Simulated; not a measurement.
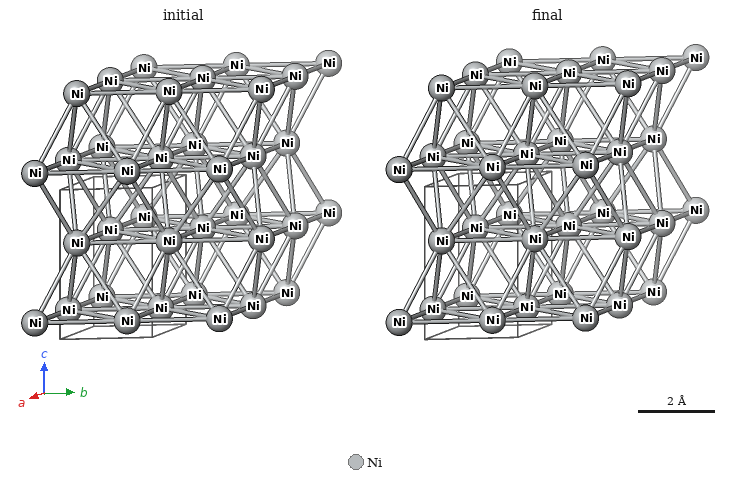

The structure of crystalline Ni (a generated structure, set up in P6_3/mmc) (coarse preliminary run) before (left) and after (right) a relaxation, at one scale.

A ball-and-stick model of the cell of the calculation, repeated 3 × 3 × 2 with one cell outlined, seen slightly off an axis.

Case: Co → Ni on all its sites, cell and atoms relaxed.

Computed with DFT PBE, scalar-relativistic, plane waves, PAW.

The input:
```yaml
crystal:
  lattice:
    - [2.4657029377, 0.0, 0.0]
    - [-1.2328514689, 2.1353613822, 0.0]
    - [0.0, 0.0, 3.9909458425]
  atoms:
    - { symbol: Ni, position: [0.6666666667, 0.3333333333, 0.2499980486], spin: 0.82 }
    - { symbol: Ni, position: [0.3333333333, 0.6666666667, 0.7500019514], spin: 0.82 }
basis:
  ecutwfc: 420
kpoints:
  mp_grid: { grid: [12, 12, 6] }
hamiltonian:
  xc: pbe
scf:
  occupations: { method: gaussian, width: 0.1 }
output:
  forces: true
  stress: true
  eigenvalues: true
  populations: true
magnetization:
  spin_polarized: true
relax:
  adjacent_minimum: "off"
  f_tol: 0.05
  max_steps: 60
  cell: { stress_tol: 0.5 }
```

Command:
```bash
dft run input.yaml --threads 1 --pin off --max-ram 2560MiB --backend cpu --events-out ev --progress --plain --runs-dir out
```

Question: Summarise the run.

Answer: Over 3 accepted moves (4 points after the start) the energy falls by 12.4 meV per atom. All forces vanish by symmetry, so only the cell relaxes. Pressure: 8.82 GPa at the start and −0.04 GPa at the end. At 1 point the geometry stayed and the basis and grid were re-selected for the new cell (energy shift of 0.1 meV per atom at most each time). No atom moves by more than 0.005 Å relative to the cell. Cell: a = b 2.466 → 2.489 Å (+0.9 %), c 3.991 → 4.079 Å (+2.2 %). Volume +4.1 %. Among the contacts that change: Ni1–Ni2 2.451 → 2.495 Å, Ni1–Ni1 2.466 → 2.489 Å. The space group stays P6_3/mmc (No. 194).

Run time: the PBE cell relaxation behind this (2 atoms in its input) took 11 s of wall time on one thread of AMD EPYC 9R45 (Zen 5), with a peak memory of 0.42 GiB. The host was shared, and the program was a development build.
